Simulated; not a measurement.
WC: geometry relaxation

WC (2 atoms in the cell), computed with DFT, PBE, plane waves, PAW, no spin polarisation.

The structure derives from an entry of the Crystallography Open Database. Figures and captions count atoms from 1; the log counts them from 0 in places.

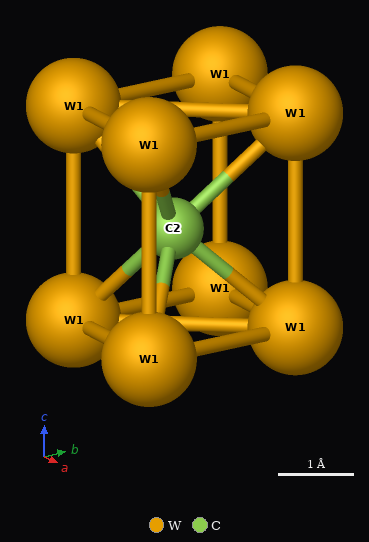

Fig. 1: The starting structure (ball-and-stick view of the cell of the calculation, seen slightly off an axis; atoms are numbered from 1 in the order of the input). Near neighbours in the crystal (not all of them lie inside the picture): W has 6 C at 2.28 Å and 8 W at 2.93 to 3.02 Å; C has 6 W at 2.28 Å.

### Summary

```csv
quantity,value
outcome,converged
space group (tolerance 0.01 Å),P-6m2 (187)
electrons treated,18
free energy,−10635.8550 eV
Fermi energy,18.161 eV
gap on the k-point mesh,none (metallic)
pressure,−29.66 GPa
final volume,23.17 Å³
largest force (length of the vector) at the end,under 0.001 eV/Å
final cell,"a = 3.028 Å, b = 3.028 Å, c = 2.918 Å, α = 90.00°, β = 90.00°, γ = 120.00°"
hardware,"1 thread of Intel Xeon @ 2.50GHz (Skylake/Cascade Lake), 192 GiB of memory available, shared host"
wall time,16 s
peak memory,0.36 GiB
```

Settings noted for this run: volume x 1.10, shape and atoms relaxed. These settings are looser than, or depart from, a standard set-up, so the numbers are not reference values for this system. Results are sensitive to the k-point mesh. Spin–orbit coupling is left out, which matters for W.

### Input file
```yaml
crystal:
  lattice:
    - [3.0243534747, 0.0, 0.0]
    - [-1.5121767374, 2.6191669391, 0.0]
    - [0.0, 0.0, 2.925047047]
  atoms:
    - { symbol: W, position: [0.0, 0.0, 0.0] }
    - { symbol: C, position: [0.6666666667, 0.3333333333, 0.5] }
basis:
  ecutwfc: 420
kpoints:
  mp_grid: { grid: [9, 9, 6] }
hamiltonian:
  xc: pbe
scf:
  occupations: { method: fermi_dirac, width: 0.15 }
output:
  forces: true
  stress: true
  eigenvalues: true
  write_density: true
  write_potential: true
  elf: true
  volumetric_format: npy
relax:
  adjacent_minimum: "off"
  f_tol: 0.01
  max_steps: 30
  cell: { stress_tol: 0.1, fix: [volume] }
```

Launch command:
```bash
dft run input.yaml --threads 1 --pin off --max-ram 2560MiB --backend cpu --events-out ev --progress --plain --runs-dir out
```

### Output
```
Engine: dft, x86_64-unknown-linux-gnu
Pseudopotentials: kind: paw
Pseudopotential: W, paw, valence charge 14, recommended cutoff 420 eV (normal), W.paw
Pseudopotential: C, paw, valence charge 4, recommended cutoff 420 eV (normal), C.paw
Functional definition: PBE
  parameter kappa = 0.804
  parameter beta = 0.06672455060314922
  exchange = pbe_x(kappa = kappa, mu = beta*pi^2/3)
  correlation = pbe_c(beta = beta)
Crystal: 2 atoms, lattice volume = 23.170 Å³
Basis set: ecut = 420 eV, 417 PW (Γ), exchange–correlation on 48×48×40 points (8 copies of the dense FFT grid, shifted against one another)
Bands: 13, of which v1, the nominal top of the filled ones, is band 9 counted from 1 (8 counted from 0)
Symmetry: 12 space group operations
Space group: P-6m2 (ITA 187), of the structure as read, at distance tolerance 2.9e-5 Å
k-points: 48 of 486 (time reversal used)
Non-local potential: W, projectors of the file, l = 0: 3, l = 1: 2, l = 2: 2, l = 3: 1
Non-local potential: C, projectors of the file, l = 0: 2, l = 1: 2, l = 2: 1
PAW form: soft (Blöchl's): semilocal exchange-correlation on the pseudo side does not see the compensation charge
PAW one-centre angular grid: W, 590 points (default); XC on 64 Gauss nodes
PAW one-centre angular grid: C, 110 points (default); XC on 64 Gauss nodes
Initial density: superposition of atomic densities (neutral atoms: chi_scale 0, normalization atom), corrected by the library's trained network
Initial wavefunctions: pseudopotential atomic-orbital guess
Functional: x = pbe(κ = 0.804, μ = 0.2195149727645171), c = pbe(β = 0.06672455060314922)
SCF iter   1: F=—  HF=-10635.851516 eV  |F-HF|=—  |Δ(HF+E_count)|=         —  Δρ=6.94e-3  dr2=5.02e-3  ethr=1.77e-3  ⟨swp⟩=5.0  Hψ=3063  notcnv=0
preconditioner: auto → none  [metal: Δε(μ)=0.046 eV  Ē_g=9.082 eV  σ=0.150 eV  W_gap=0.08  n_scr=8 (ndim 8)  ℏωp=24.4 eV  f_vac=0.000  D(μ)=0.36/eV (n_scr^D=0)  sad-step TF]
SCF iter   2: F=—  HF=-10635.853885 eV  |F-HF|=—  |Δ(HF+E_count)|=   2.37e-3  Δρ=4.26e-3  dr2=2.32e-3  ethr=2.79e-5  ⟨swp⟩=2.0  Hψ=1137  notcnv=0
SCF iter   3: F=—  HF=-10635.854667 eV  |F-HF|=—  |Δ(HF+E_count)|=   7.82e-4  Δρ=4.37e-4  dr2=3.81e-5  ethr=1.29e-5  ⟨swp⟩=2.2  Hψ=836  notcnv=0
SCF iter   4: F=—  HF=-10635.854658 eV  |F-HF|=—  |Δ(HF+E_count)|=   8.80e-6  Δρ=1.04e-4  dr2=1.08e-6  ethr=2.12e-7  ⟨swp⟩=2.1  Hψ=974  notcnv=0
iter 5 did not close the SCF: its close was put off for the readings that it lacked (scf_convergence_deferred on its scf_iter line)
SCF iter   5: F=-10635.854659 eV  HF=-10635.854659 eV  |F-HF|=1.11e-9  |Δ(HF+E_count)|=   5.27e-7  Δρ=1.66e-5  dr2=3.10e-8  ethr=5.99e-9  ⟨swp⟩=2.5  Hψ=984  notcnv=0
SCF iter   6: F=-10635.854659 eV  HF=-10635.854659 eV  |F-HF|=7.28e-11  |Δ(HF+E_count)|=   6.88e-9  Δρ=2.35e-6  dr2=7.24e-10  ethr=1.72e-10  ⟨swp⟩=6.1  Hψ=3619  notcnv=0
SCF 1 converged in 6 iterations: F = -10635.854659 eV  dr2 = 7.24e-10
  greatest PAW one-centre occupation: 1.000 electrons in one spin orbital (limit 2), on the W atom at site 0 (counted from 0), in its partial waves of l = 0
relax step   1: F+E_penalty+E_count = -10635.85465892 eV  Δ(F+E_penalty+E_count) = +0.000e0 eV  max|allowed force component| = 2.544e-17 eV/Å  Δτ_max = 0.0000 Å  P = -29.784 GPa  Ω = 23.170 Å³  fix = [volume]  reactions: volume -29.784 GPa  (6 SCF iters, dr2 threshold 1.00e-7 eV, accepted)
Basis set: ecut = 420 eV, 429 PW (Γ), exchange–correlation on 48×48×40 points (8 copies of the dense FFT grid, shifted against one another)
Initial density: handed on by an earlier stage of this run
Initial wavefunctions: those handed on with the density
iter 1 solved again at ethr=2.71e-6 eV; its pass at ethr=3.10e-3 eV (dr2=4.87e-4 eV) is discarded
SCF iter   1: F=—  HF=-10635.852933 eV  |F-HF|=—  |Δ(HF+E_count)|=         —  Δρ=1.51e-3  dr2=6.10e-4  ethr=2.71e-6  ⟨swp⟩=2.1  Hψ=3824  notcnv=0
preconditioner: auto → none  [metal: Δε(μ)=0.231 eV  Ē_g=9.084 eV  σ=0.150 eV  W_gap=0.34  n_scr=8 (ndim 8)  ℏωp=24.4 eV  f_vac=0.000  D(μ)=0.37/eV (n_scr^D=0)]
SCF iter   2: F=—  HF=-10635.852721 eV  |F-HF|=—  |Δ(HF+E_count)|=   2.12e-4  Δρ=4.61e-4  dr2=4.24e-5  ethr=2.71e-6  ⟨swp⟩=2.4  Hψ=872  notcnv=0
SCF iter   3: F=—  HF=-10635.852701 eV  |F-HF|=—  |Δ(HF+E_count)|=   1.95e-5  Δρ=1.04e-4  dr2=1.03e-6  ethr=2.36e-7  ⟨swp⟩=2.2  Hψ=816  notcnv=0
iter 4 did not close the SCF: its close was put off for the readings that it lacked (scf_convergence_deferred on its scf_iter line)
SCF iter   4: F=-10635.852702 eV  HF=-10635.852702 eV  |F-HF|=3.73e-9  |Δ(HF+E_count)|=   2.82e-7  Δρ=1.60e-5  dr2=2.59e-8  ethr=5.73e-9  ⟨swp⟩=2.4  Hψ=904  notcnv=0
iter 5 did not close the SCF: its close was put off for the readings that it lacked (scf_convergence_deferred on its scf_iter line)
SCF iter   5: F=-10635.852702 eV  HF=-10635.852702 eV  |F-HF|=7.28e-11  |Δ(HF+E_count)|=   8.05e-9  Δρ=1.49e-6  dr2=2.48e-10  ethr=1.44e-10  ⟨swp⟩=2.5  Hψ=998  notcnv=0
SCF iter   6: F=-10635.852702 eV  HF=-10635.852702 eV  |F-HF|=9.09e-12  |Δ(HF+E_count)|=  1.56e-10  Δρ=3.65e-7  dr2=1.34e-11  ethr=1.38e-12  ⟨swp⟩=4.7  Hψ=3137  notcnv=0
SCF 2 converged in 6 iterations: F = -10635.852702 eV  dr2 = 1.34e-11
relax step   2: F+E_penalty+E_count = -10635.85270164 eV  Δ(F+E_penalty+E_count) = +1.957e-3 eV  max|allowed force component| = 9.252e-17 eV/Å  Δτ_max = 0.0000 Å  P = -29.307 GPa  Ω = 23.170 Å³  energy of the carried Pulay correction = -1.779e-5 eV  fix = [volume]  (6 SCF iters, dr2 threshold 2.00e-7 eV, rejected (line search))
iter 1 solved again at ethr=1.35e-6 eV; its pass at ethr=3.10e-3 eV (dr2=2.42e-4 eV) is discarded
SCF iter   1: F=—  HF=-10635.855109 eV  |F-HF|=—  |Δ(HF+E_count)|=         —  Δρ=1.10e-3  dr2=3.26e-4  ethr=1.35e-6  ⟨swp⟩=2.1  Hψ=3853  notcnv=0
preconditioner: auto → none  [metal: Δε(μ)=0.144 eV  Ē_g=9.074 eV  σ=0.150 eV  W_gap=0.23  n_scr=8 (ndim 8)  ℏωp=24.4 eV  f_vac=0.000  D(μ)=0.37/eV (n_scr^D=0)]
SCF iter   2: F=—  HF=-10635.854996 eV  |F-HF|=—  |Δ(HF+E_count)|=   1.13e-4  Δρ=3.36e-4  dr2=2.28e-5  ethr=1.35e-6  ⟨swp⟩=2.3  Hψ=903  notcnv=0
SCF iter   3: F=—  HF=-10635.854987 eV  |F-HF|=—  |Δ(HF+E_count)|=   9.76e-6  Δρ=7.62e-5  dr2=5.57e-7  ethr=1.26e-7  ⟨swp⟩=2.2  Hψ=819  notcnv=0
SCF iter   4: F=—  HF=-10635.854990 eV  |F-HF|=—  |Δ(HF+E_count)|=   3.67e-6  Δρ=1.16e-5  dr2=1.34e-8  ethr=3.10e-9  ⟨swp⟩=2.3  Hψ=882  notcnv=0
SCF iter   5: F=—  HF=-10635.854990 eV  |F-HF|=—  |Δ(HF+E_count)|=   4.48e-9  Δρ=1.01e-6  dr2=1.26e-10  ethr=7.42e-11  ⟨swp⟩=2.4  Hψ=968  notcnv=0
SCF iter   6: F=-10635.854990 eV  HF=-10635.854990 eV  |F-HF|=9.09e-12  |Δ(HF+E_count)|=  6.00e-11  Δρ=2.66e-7  dr2=7.11e-12  ethr=1.00e-12  ⟨swp⟩=6.5  Hψ=2793  notcnv=0
SCF 3 converged in 6 iterations: F = -10635.854990 eV  dr2 = 7.11e-12
relax step   3: F+E_penalty+E_count = -10635.85499024 eV  Δ(F+E_penalty+E_count) = -3.313e-4 eV  max|allowed force component| = 1.480e-16 eV/Å  Δτ_max = 0.0000 Å  P = -29.661 GPa  Ω = 23.170 Å³  energy of the carried Pulay correction = -4.922e-6 eV  fix = [volume]  reactions: volume -29.661 GPa  (6 SCF iters, accepted)
Initial wavefunctions: pseudopotential atomic-orbital guess (no wavefunctions were taken with the density)
iter 1 solved again at ethr=4.14e-8 eV; its pass at ethr=3.10e-3 eV (dr2=7.46e-6 eV) is discarded
SCF iter   1: F=—  HF=-10635.854988 eV  |F-HF|=—  |Δ(HF+E_count)|=         —  Δρ=9.84e-6  dr2=2.46e-9  ethr=4.14e-8  ⟨swp⟩=3.2  Hψ=4892  notcnv=0
preconditioner: auto → none  [metal: Δε(μ)=0.137 eV  Ē_g=9.074 eV  σ=0.150 eV  W_gap=0.22  n_scr=8 (ndim 8)  ℏωp=24.4 eV  f_vac=0.000  D(μ)=0.37/eV (n_scr^D=0)]
SCF iter   2: F=—  HF=-10635.854983 eV  |F-HF|=—  |Δ(HF+E_count)|=   4.69e-6  Δρ=5.02e-6  dr2=6.02e-10  ethr=1.37e-11  ⟨swp⟩=3.0  Hψ=1251  notcnv=0
iter 3 did not close the SCF: its close was put off for the readings that it lacked (scf_convergence_deferred on its scf_iter line)
SCF iter   3: F=-10635.854983 eV  HF=-10635.854983 eV  |F-HF|=7.28e-12  |Δ(HF+E_count)|=   2.77e-9  Δρ=4.81e-7  dr2=2.54e-11  ethr=3.35e-12  ⟨swp⟩=2.0  Hψ=852  notcnv=0
iter 4 did not close the SCF: its close was put off for the readings that it lacked (scf_convergence_deferred on its scf_iter line)
SCF iter   4: F=-10635.854983 eV  HF=-10635.854983 eV  |F-HF|=7.28e-12  |Δ(HF+E_count)|=  1.82e-11  Δρ=1.22e-7  dr2=2.22e-12  ethr=1.00e-12  ⟨swp⟩=1.0  Hψ=624  notcnv=0
iter 5 did not close the SCF: its close was put off for the readings that it lacked (scf_convergence_deferred on its scf_iter line)
SCF iter   5: F=-10635.854983 eV  HF=-10635.854983 eV  |F-HF|=3.64e-12  |Δ(HF+E_count)|=  5.46e-12  Δρ=1.92e-8  dr2=6.05e-14  ethr=1.00e-12  ⟨swp⟩=1.0  Hψ=624  notcnv=0
iter 6 did not close the SCF: its close was put off for the readings that it lacked (scf_convergence_deferred on its scf_iter line)
SCF iter   6: F=-10635.854983 eV  HF=-10635.854983 eV  |F-HF|=3.64e-12  |Δ(HF+E_count)|=    0.00e0  Δρ=2.18e-9  dr2=1.04e-15  ethr=1.00e-12  ⟨swp⟩=1.0  Hψ=624  notcnv=0
SCF iter   7: F=-10635.854983 eV  HF=-10635.854983 eV  |F-HF|=0.00e0  |Δ(HF+E_count)|=  1.82e-12  Δρ=6.39e-10  dr2=5.63e-17  ethr=1.00e-12  ⟨swp⟩=3.0  Hψ=1894  notcnv=0
SCF 4 converged in 7 iterations: F = -10635.854983 eV  dr2 = 5.63e-17
relax step   4: F+E_penalty+E_count = -10635.85498288 eV  Δ(F+E_penalty+E_count) = +7.354e-6 eV  max|allowed force component| = 1.388e-16 eV/Å  Δτ_max = 0.0000 Å  P = -29.661 GPa  Ω = 23.170 Å³  fix = [volume]  reactions: volume -29.661 GPa  stress off target by 1.87e-2 GPa on what of the cell is left free  SCF on the basis re-selected at this cell (its energy is not comparable with the rows above)  (7 SCF iters)
```

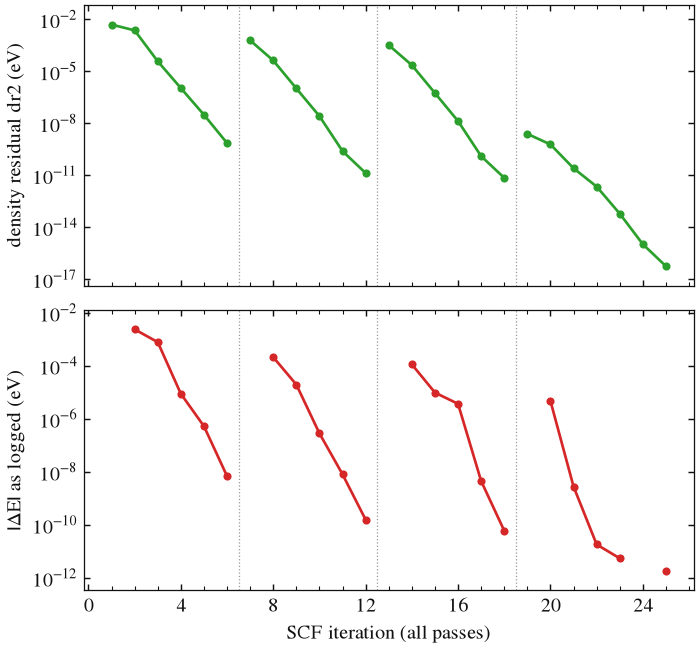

Fig. 2: Convergence of the self-consistent field: density residual dr2 and size of the energy change against the SCF iteration. The dotted lines part the SCF passes of the relaxation: geometry steps, rejected trials and re-solves on a re-selected basis. The passes take 6, 6, 6 and 7 iterations.

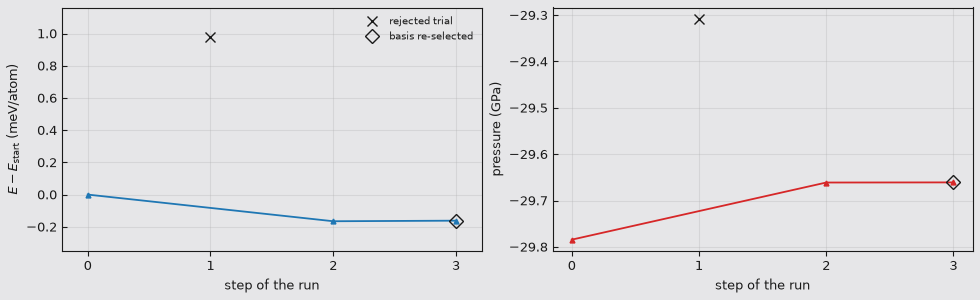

Fig. 3: Progress of the relaxation, step by step (the first geometry is step 0 here and step 1 in the log). The energy falls by 0.2 meV per atom in 2 geometry steps. All forces vanish by symmetry, so only the cell relaxes. The pressure goes from −29.78 to −29.66 GPa. The line search rejected the trial step at point 1 (counted from 0) and went back. The atoms keep their places relative to the cell (all moves are under 0.005 Å). Distances before and after: W1–W1 2.925 → 2.918 Å. The space group stays P-6m2 (No. 187). A last SCF at the same geometry on a re-selected plane-wave basis shifts the energy by +0.0 meV per atom. (Atoms are counted from 1 in the order of the input.)

```
basis re-selected at this cell: Δ(F+E_penalty+E_count) = +7.354e-6 eV, ΔP = +0.000 GPa vs the last step (what re-selecting the basis moved, of the pressure what is left beyond the Pulay correction that the steps carried, after the strain that the cell walked since its last selection, with what the two solves' SCF thresholds leave and, on support functions, any second-order correction that the steps lacked; it is no measure of the basis error at this ecutwfc). This SCF's stress stands 1.87e-2 GPa from its target on what of the cell is left free (relax.cell.stress_tol is 1.00e-1 GPa) and its largest allowed force component is 1.39e-16 eV/Å (relax.f_tol is 1.00e-2 eV/Å): within both
SCF converged after 7 iterations
Free energy (F): -10635.854983 eV
Harris-Foulkes:  -10635.854983 eV  (|F-HF|=0.00e0)
Internal energy: -10635.827065 eV  (E = F + TS)
E sigma→0 (E₀):  -10635.841024 eV
Entropy (-TS):   -0.027918 eV (-13.959 meV/atom)
Fermi energy:    18.161216 eV
--- Per-component energies (eV) ---
  E_band       = -100.688237
  E_kinetic    = 532.823508
  E_local      = -745.200372  (includes V_loc(G=0)·N_el)
  E_nonlocal   = 24.864696
  E_hartree    = 256.803484
  E_xc         = -313.583714
  E_vxc        = -296.527844  (∫ρ·V_xc dr)
  E_paw        = -8660.450828  (= ΣΔE_a)
  E_vpaw       = -130.255156  (= ΣTr[D̂ρ^β])
  E_aug_tail   = -0.000038  (compensation charges beyond the density's cutoff)
  E_ewald      = -1731.083801
  E_smearing   = -0.027918  (= −TS)
  E_closure    = 0.000000  (closes the sum)
  Σ components = -10635.854983   (vs F -10635.854983, Δ=0.00e0)
--- Forces (eV/Å), atoms counted from 1 ---
  atom   1  W     -0.00000000    -0.00000000     0.00000000
  atom   2  C      0.00000000    -0.00000000     0.00000000
  max |Σ_I F_I| component: 4.63e-16 eV/Å
--- Stress (GPa, compression-positive) ---
      -29.651534      -0.000000      -0.000000
       -0.000000     -29.651534      -0.000000
       -0.000000      -0.000000     -29.679645
  P = ⅓ Tr σ = -29.6609 GPa (-296.609 kbar)
--- Band table (eV; the first three rows and the last of 48) ---
  k-point 0: bands = ["-56.0640", "-20.0669", "-20.0191", "-20.0191", "4.4740", "14.3802", "15.1096", "15.1096", "18.2839", "20.8609", "20.8609", "23.1592", "23.1592"]
  k-point 1: bands = ["-56.0572", "-20.2053", "-20.0070", "-20.0070", "5.0499", "13.8392", "15.3779", "15.3779", "18.3818", "19.4822", "19.4822", "23.6705", "23.6705"]
  k-point 2: bands = ["-56.0436", "-20.4736", "-19.9827", "-19.9827", "6.5515", "11.8556", "15.9749", "15.9749", "18.0133", "18.0133", "20.0524", "22.9627", "22.9627"]
  k-point 47: bands = ["-56.0009", "-20.4865", "-20.3329", "-20.3031", "7.7475", "11.7477", "13.1167", "16.4860", "17.5511", "21.8606", "23.3092", "24.6099", "26.1404"]
--- Relaxed structure (3 steps of the walk, 2 accepted, 1 SCFs on fresh bases) ---
  F+E_penalty+E_count = -10635.85498288 eV   max|allowed force component| = 1.388e-16 eV/Å   (the final SCF, on the basis selected at the relaxed cell)
  cell:  # Å, volume = 23.1701 Å³
    - [3.0278346521438118, 2.890074748103121e-11, 6.13652309496871e-31]
    - [-1.5139173260969345, 2.6221817272009096, 5.572067361671595e-20]
    - [-4.651942657302141e-34, 6.222802731157521e-20, 2.9183249135977594]
  atoms:
    - { symbol: W, position: [-3.700743415524894e-17, -2.1159382827590888e-55, 8.916198923019859e-36] }
    - { symbol: C, position: [0.6666666666666665, 0.3333333333333333, 0.5] }
```

### Trajectory as extended XYZ (Å, eV, eV/Å), 4 frames, from step=1 to step=4
```
2
Lattice="3.0244 0.0000 0.0000 -1.5122 2.6192 0.0000 0.0000 0.0000 2.9250" Properties=species:S:1:pos:R:3:forces:R:3 step=1 energy=-10635.85466 pressure_GPa=-29.78
W     0.0000    0.0000    0.0000    0.0000   0.0000   0.0000
C     1.5122    0.8731    1.4625    0.0000   0.0000   0.0000
2
Lattice="3.0370 0.0000 0.0000 -1.5185 2.6301 0.0000 0.0000 0.0000 2.9007" Properties=species:S:1:pos:R:3:forces:R:3 step=2 energy=-10635.85270 pressure_GPa=-29.31 accepted=F
W     0.0000    0.0000    0.0000    0.0000   0.0000   0.0000
C     1.5185    0.8767    1.4504    0.0000   0.0000   0.0000
2
Lattice="3.0278 0.0000 0.0000 -1.5139 2.6222 0.0000 0.0000 0.0000 2.9183" Properties=species:S:1:pos:R:3:forces:R:3 step=3 energy=-10635.85499 pressure_GPa=-29.66
W     0.0000    0.0000    0.0000    0.0000   0.0000   0.0000
C     1.5139    0.8741    1.4592    0.0000   0.0000   0.0000
2
Lattice="3.0278 0.0000 0.0000 -1.5139 2.6222 0.0000 0.0000 0.0000 2.9183" Properties=species:S:1:pos:R:3:forces:R:3 step=4 energy=-10635.85498 pressure_GPa=-29.66
W     0.0000    0.0000    0.0000    0.0000   0.0000   0.0000
C     1.5139    0.8741    1.4592    0.0000   0.0000   0.0000
```
